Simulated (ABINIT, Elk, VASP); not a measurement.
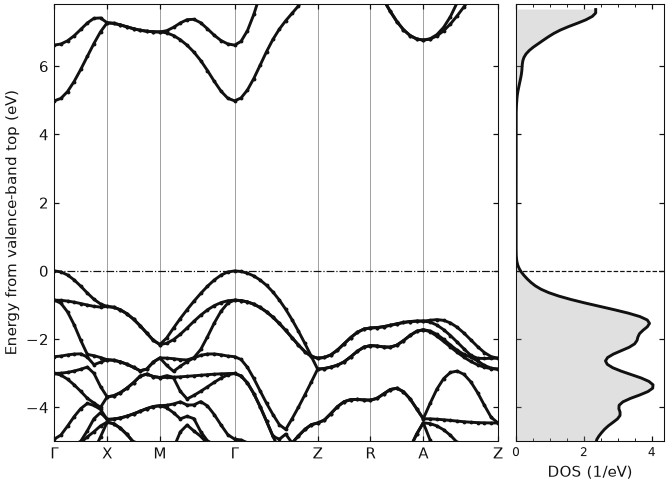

Band structure and density of states. Energies are counted from the top of the valence band. The path runs straight from each named point to the next. The DOS curve is built from the levels of the k mesh with Gaussians 0.55 eV wide, which also blur the band edges; ripples of that width can come from the mesh.

> Which of these calculations gave it?
A. RuB2, space group Pmmn, 6 atoms in the cell (a = 4.66 Å, b = 2.87 Å, c = 4.06 Å, α = 90.00°, β = 90.00°, γ = 90.00°); PBE
B. hcp Hf, space group P6_3/mmc (No. 194), 2 atoms in the cell (a = 3.197 Å, c = 5.058 Å (hexagonal axes)); PBEsol
C. rutile-type SiO2, space group P4_2/mnm (No. 136), 6 atoms in the cell (a = 4.233 Å, c = 2.693 Å (tetragonal axes)); PBE

C. The material is gapped. The gap along this path is 4.98 eV and direct: both edges lie at Γ. The top valence level at Γ is a single band, not degenerate (spin aside). The direct gaps are 8.32 eV at X, 9.16 eV at M and 8.24 eV at A. A primitive tetragonal lattice: the path Γ–X–M–Γ–Z–R–A–Z runs through the special points of its Brillouin zone.

Computed with ABINIT: PBE, JTH PAW PBE v2.0, no spin polarisation, no spin-orbit coupling, 6×6×10 k mesh, 626 eV cutoff, Fermi-Dirac smearing of 0.05 eV.

LDA, GGA and most meta-GGA functionals understate gaps. The usual form of SiO2 is α-quartz.

Time and hardware: PBE band structure in ABINIT (6 atoms), 4.1 min on one thread. Each time covers all that its run computed. The hosts were shared, so the times are rough.
